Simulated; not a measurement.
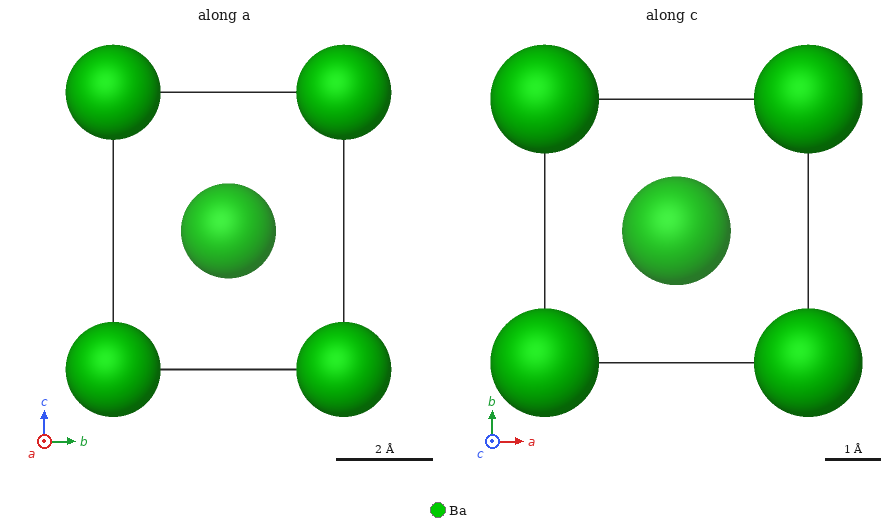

Structure drawing (spheres-only), viewed along the a axis and along the c axis. The parallelepiped is the conventional unit cell.

Ba, space group I4/mmm (No. 139), a = 4.83 Å, b = 4.83 Å, c = 5.80 Å, α = 90.00°, β = 90.00°, γ = 90.00°.

Theory: DFT PBEsol, scalar-relativistic, plane waves, PAW. Numerical settings: an energy cutoff of 420 eV, k-points about 0.12 Å⁻¹ apart, Gaussian smearing of 0.15 eV, no spin polarisation.

Metal or not?

No gap: in this calculation bands cross the Fermi level.

How far is the cell from zero pressure?

The computed pressure is -1.0 GPa (stretched: it would shrink).

Origin of the cell: a structure listed in the Materials Project. The cell was then strained or its atoms displaced on purpose. It went into a calculation with the program.

Time and hardware: the PBEsol single point behind this took 8.6 s of wall time on one thread (processor not recorded). The program was a development build.
